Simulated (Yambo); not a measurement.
System: zincblende GaAs, space group F-43m, 2 atoms in the primitive cell; cubic a = 5.654 Å. Starting point: PBE, PseudoDojo 0.4 FR PBE standard, non-collinear spin, zero start, spin-orbit coupling, 4×4×4 k mesh, 1143 eV cutoff, fixed occupations (Yambo 5.3.0). Many-body step: HF with cutoff of exchange and Vxc 84 Ry.

In PBE the smallest gap over these k points is 0.41 eV, with direct gaps of 0.41 eV at Γ, 2.04 eV at L and 4.11 eV at X.

### What does HF give?

Over the k points that were corrected, the smallest gap goes from 0.41 eV in PBE (direct at Γ) to 6.44 eV in HF (direct at Γ), a change of +6.03 eV (+1478 %). Counted from the valence top, the lowest empty level moves by +6.03 eV at Γ, +6.15 eV at L and +6.63 eV at X; over the 8 points that were corrected the shifts run from +6.03 to +6.72 eV: a spread of 0.69 eV on a mean of 6.37 eV, so one scissor shift doesn't describe this level. The top filled level also moves against the valence top, by −1.04 eV at X.

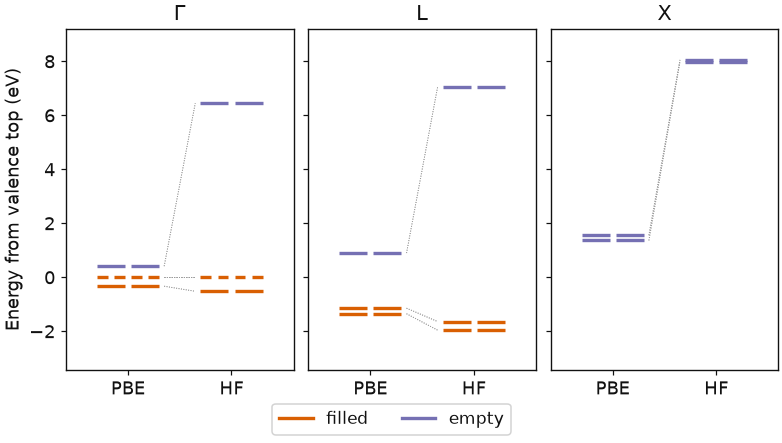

Levels at Γ, L and X in PBE and in HF, each set counted from its own valence top; each bar is one spinor state.

```
k point  PBE direct gap (eV)  HF direct gap (eV)
      Γ                 0.41                6.44
      L                 2.04                8.69
      X                 4.11               11.77
```

Hartree-Fock has no screening and overstates gaps by far. The k mesh is coarse (spacing up to 0.48 Å⁻¹), so the values aren't converged. The potentials hold a filled d shell without the s and p states of that shell, which can shift GW and Hartree-Fock gaps by tenths of an eV.

Time and hardware: the Yambo run behind this (2 atoms in its input) took 54 s of wall time on one thread of Arm Neoverse V2. The host was shared, so the time is rough. The ground-state run before it isn't counted.
